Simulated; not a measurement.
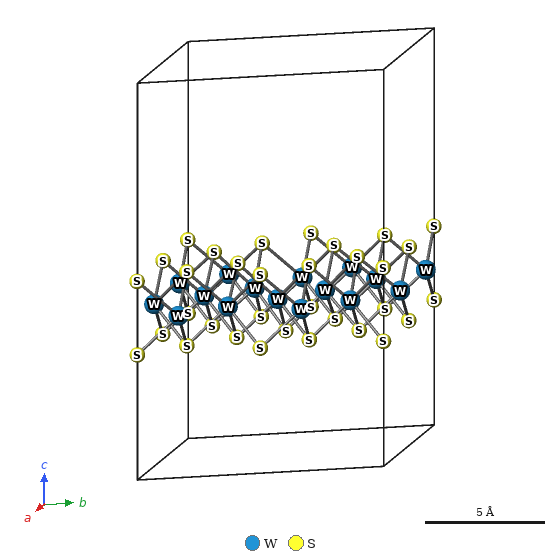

View slightly off an axis, drawn as a ball-and-stick model. The wireframe shows the supercell. The host is WS2, in a cell of 36 sites, and the cell carries a charge of +2.

Name the defect and give its surroundings.

Answer. A sulfur vacancy. Around the empty site lie three W at about 2.4 Å.

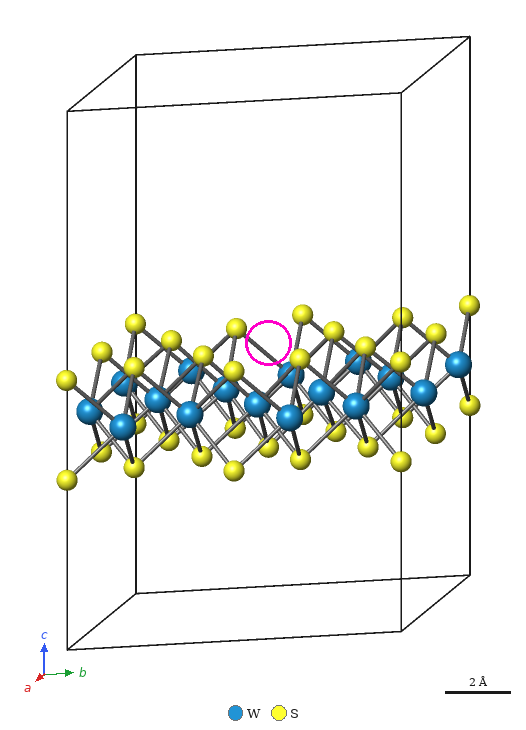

The same cell with a ring at the defect's site.

The atoms were relaxed in the host's cell with the program, DFT PBE+D3(BJ), scalar-relativistic, plane waves, PAW.

Run time: the PBE+D3(BJ) relaxation behind this took 3 min of wall time on 4 threads of Intel Xeon Platinum 8488C (Sapphire Rapids). Shared machine; development build.
